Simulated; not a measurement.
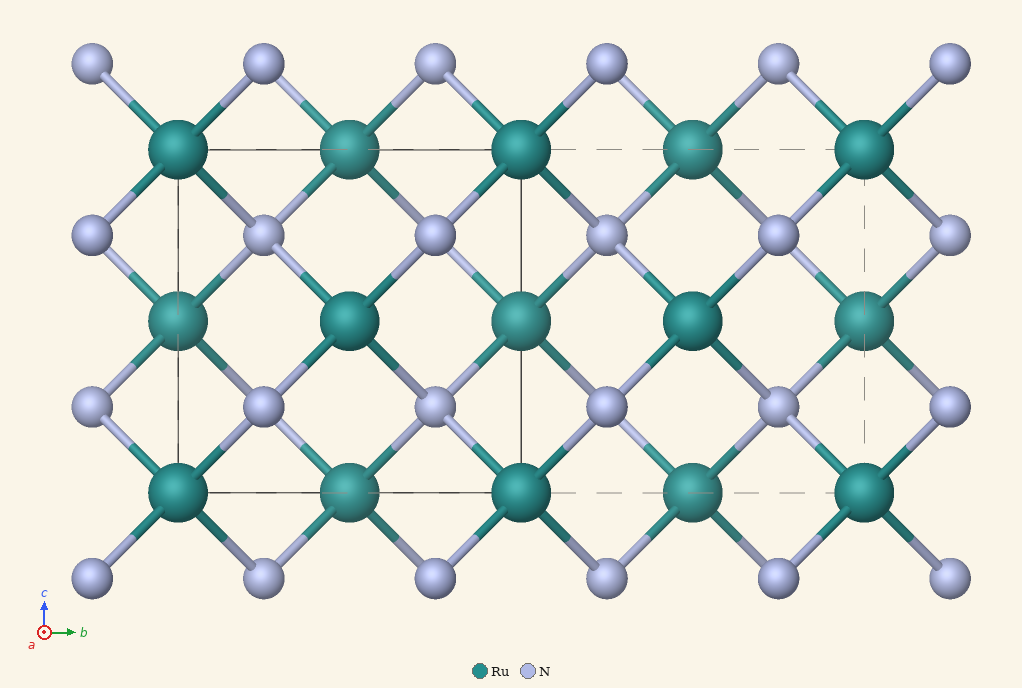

We look at a ball-and-stick model of the crystal along the a axis. A block of 2×2×1 cells is shown, with one conventional unit cell in solid outline. Some atoms of the next cells are drawn as well.

Cell: a = 4.521 Å, b = 4.521 Å, c = 4.521 Å, α = 90.00°, β = 90.00°, γ = 90.00°.

Sticks join N–Ru up to 2.47 Å (cut-off distances).

The composition is RuN.

What are the crystal system and the lattice centring?

Face-centred cubic.

Describe the environment of the N atoms.

Four Ru in a tetrahedral arrangement at about 2.0 Å.

What is the coordination of Ru?

Each Ru has four N in a tetrahedral arrangement at about 2.0 Å. Some metal-metal contacts may not be counted.

What is the topology of the bonding, in broad terms?

The bonds build a three-dimensional framework.

The initial geometry was a structure listed in the Materials Project. This is the structure after a relaxation with the program, DFT PBE+D3(BJ), scalar-relativistic, plane waves, PAW.

The PBE+D3(BJ) cell relaxation behind this (2 atoms in its input) took 23 s on one thread of Arm Neoverse V1. Launch command: `dft run input.yaml --threads 1 --pin off --max-ram 2560MiB --backend cpu --events-out ev --progress --plain --runs-dir out`. The host was shared with other jobs. The program was a development build.
